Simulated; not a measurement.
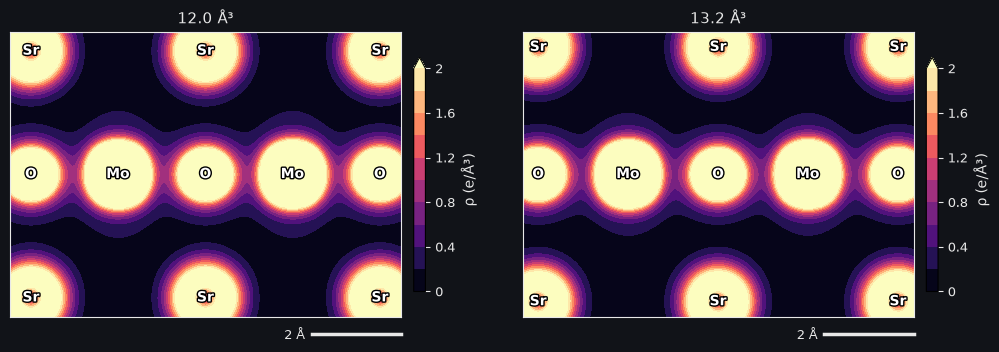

SrMoO3. The valence electron density of cells scaled evenly to different volumes (given per atom above each panel), on the (110) plane of each (indices in the axes of the cell below), at one length scale and on one colour scale.

A structure from a database of computed crystals, not necessarily the ambient phase; computed without spin polarisation.

Computed with DFT PBE, scalar-relativistic, plane waves, PAW.

The density is the valence pseudo-density of a PAW calculation; it isn't the true density close to the nuclei.

The largest cell:

```
Sr Mo O
1.0
     4.03625    0.00000    0.00000
     0.00000    4.03625    0.00000
     0.00000    0.00000    4.03625
Sr Mo O
1 1 3
Direct
  0.50000 0.50000 0.50000
  0.00000 0.00000 0.00000
  0.50000 0.00000 0.00000
  0.00000 0.50000 0.00000
  0.00000 0.00000 0.50000
```

| volume (Å³/atom) | Mo–O contact in the plane (Å) | ρ at its midpoint (e/Å³) | pressure (GPa) | 
| --- | --- | --- | --- |
| 12.00 | 1.958 | 0.876 | 13.0 | 
| 12.39 | 1.978 | ? | ? | 
| 13.15 | 2.018 | 0.749 | −5.0 | 

Question: What values belong in the row with question marks?

Answer: Over the known rows ln ρ falls by 2.61 per Å of Mo–O distance (the line through the two), which gives 0.831 e/Å³ at 1.978 Å; the calculation gives 0.832 e/Å³. For the pressure, a straight line in volume between the neighbouring rows gives 6.9 GPa; the calculation gives 6.0, lower because pressure rises ever faster on compression.

Timing: 3 timed runs behind this (PBE single point; inputs of 5 atoms) took 6.6 to 7.2 s of wall time each, on one thread of Arm Neoverse V2. Launch command: `dft run input.yaml --threads 1 --pin off --max-ram 2560MiB --backend cpu --events-out ev --progress --plain --runs-dir out`. The hosts were shared, so the times are rough. The program was a development build.
